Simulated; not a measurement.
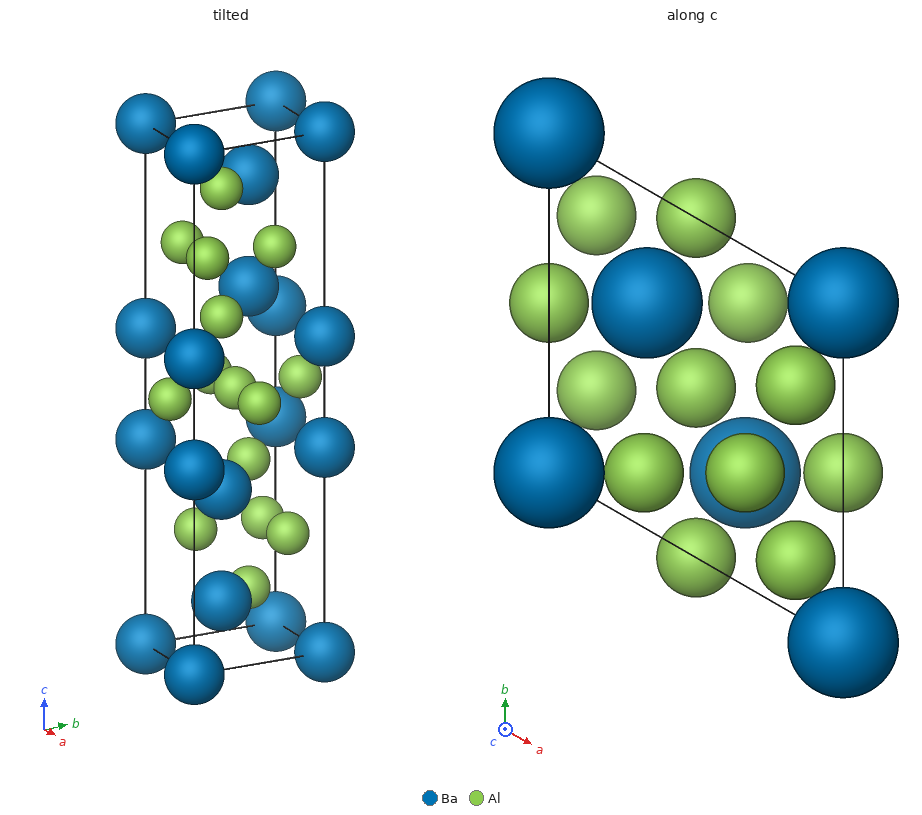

Spheres-only representation of a periodic structure, projected slightly off an axis and along the c axis. The parallelepiped is the conventional unit cell. Cell: a = 6.061 Å, b = 6.061 Å, c = 17.309 Å, α = 90.00°, β = 90.00°, γ = 120.00°.

What structure is drawn here?

- Chemical formula Ba7Al13.
- It belongs to space group P-3m1 (No. 164) and has a primitive hexagonal lattice.
- With Z = 1, the cell contains 7 Ba, 13 Al.

The initial geometry was a structure listed in the Materials Project. Earlier steps of the study may have refined or changed the cell and positions. It went into a calculation with the program.

The run behind this (20 atoms in its input) took 52 s on one thread of Intel Xeon Platinum 8488C (Sapphire Rapids). The host was shared with other jobs. The program was a development build.
